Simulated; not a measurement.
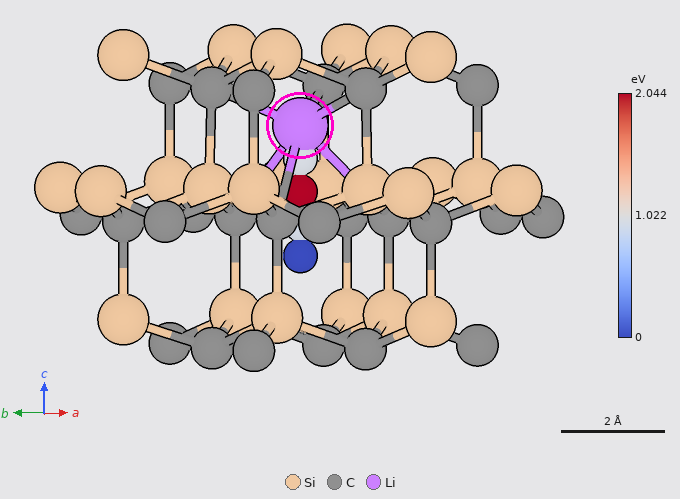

A nudged-elastic-band calculation for a defect cell of composition LiSi16C16 (cell charge +1) (33 atoms in the cell). Images are numbered from 0 (start) to 4 (end). The start is drawn whole; smaller spheres mark the moving atoms (Li) in the later images, joined by lines and coloured by the energy of the image relative to the start. The picture is a ball-and-stick view of the atoms within 4.9 Å of the middle of the path, seen from a free direction. The moving atom is ringed, with any periodic copies. Bonds to atoms that aren't drawn are left out.

Computed with DFT PBE, scalar-relativistic, plane waves, PAW. Run with plane-wave cutoff 420 eV; k-point mesh 2 × 2 × 2; Gaussian smearing 0.02 eV; 3 movable images; climbing image.

> Describe the path and its energy.

The Li atom travels furthest, 2.54 Å from end to end, along −c, on a straight line. At the highest image its nearest neighbour (C) is 1.86 Å away, against 1.94 Å at the start, and the surrounding atoms stand up to 0.11 Å off the mean of their end positions. The two ends have the same energy, and the highest point, image 2, lies 2.04 eV above the start. The band converged in 5 iterations, with a climbing image at the top.

Limits of the set-up: the periodic images lie only 6.2 Å apart, so the values are limited by the cell's size; the cell is charged, on a uniform background, and energies carry no finite-size correction.

Timing: a run of the PBE path search behind this (33 atoms in its input) took 72 s of wall time on 4 threads of Arm Neoverse V2, with a peak memory of 1.7 GiB. The command was `dft run input.yaml --threads 4 --pin off --max-ram 8192MiB --backend cpu --events-out ev --progress --plain --runs-dir out`. The host was shared with other jobs. The program was a development build.
